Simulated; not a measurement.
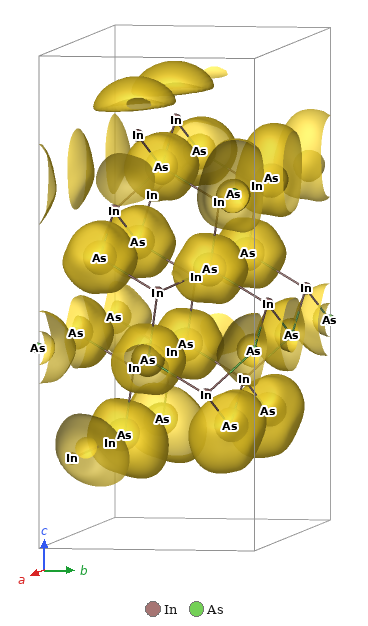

The picture shows: InAs (slab). Isosurface of the ELF at 0.55 (yellow), seen slightly off an axis. Only the valence region is drawn (cores and ρ < 0.01 e/Å³ removed). Sticks mark near contacts.

Not relaxed (largest force component 1.5 eV/Å).

These are results of an electronic-structure code, DFT PBEsol, scalar-relativistic, plane waves, PAW, not measurements.

Core electrons are frozen (PAW), and the valence fields are smoothed inside the atomic spheres.

Describe the localisation domains.

At this value the surface marks out eight regions on As in which the atom's valence shell and bonds are merged and one lobe on In, pointing away from the bonds (lone pairs), counted in one cell of 16 atoms. Counts are for one cell; the picture repeats the cell along the surface. Profiles from the grid: In–As (2.63 Å): the ELF is about 0.50 at the midpoint.

Does the calculation make it a metal, or give it a gap?

It has no gap at the Fermi level in this calculation.

Time and hardware: the PBEsol single point behind this (16 atoms in its input) took 6.3 min on 2 threads of Intel Xeon at 2.5 GHz (Skylake/Cascade Lake), with a peak memory of 2.9 GiB. The host was shared, and the program was a development build.
